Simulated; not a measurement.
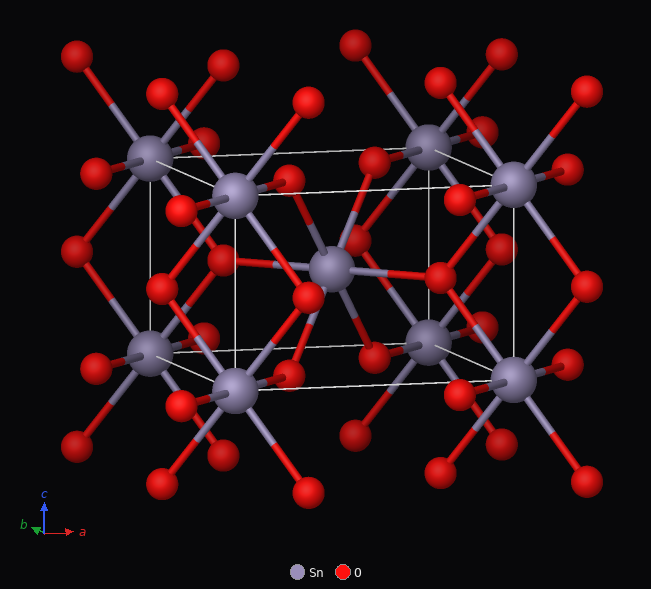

View slightly off an axis, drawn as a ball-and-stick model. The edges of the conventional unit cell are marked. A few atoms beyond the faces are included.

Unit-cell dimensions: a = 4.788 Å, b = 4.867 Å, c = 3.241 Å, α = 90.00°, β = 90.00°, γ = 90.00°.

Connected in the drawing: O–Sn up to 2.64 Å (cut-off distances).

The composition is SnO2.

Give the space group.

Answer. Pnnm (No. 58), with Sn on 2a and O on 4g.

Describe the environment of the Sn atoms.

Answer. Each Sn has six O in a distorted octahedral arrangement at about 2.1 Å.

What lies around O?

Answer. Each O has three Sn at about 2.1 Å.

Describe the connectivity.

Answer. The bonds build a three-dimensional framework.

The model was built from a structure listed in the Materials Project. Earlier steps of the study, as a rule a relaxation of our own, may have changed the cell and positions, so they can lie some per cent off the listed ones. The program was used for an electronic-structure calculation on it.

At this level of theory the run's own cell isn't at rest (stretched, at -8 GPa), so its distances can differ from those at equilibrium, the more so the softer the solid.

A run of the r2SCAN single point behind this (6 atoms in its input) took 8.3 s (wall time) on 2 threads of Intel Xeon at 2.7 GHz, with a peak memory of 0.55 GiB. Launch command: `dft run input.yaml --threads 2 --pin off --max-ram 5120MiB --backend cpu --events-out ev --progress --plain --runs-dir out`. The host was shared with other jobs. The program was a development build.
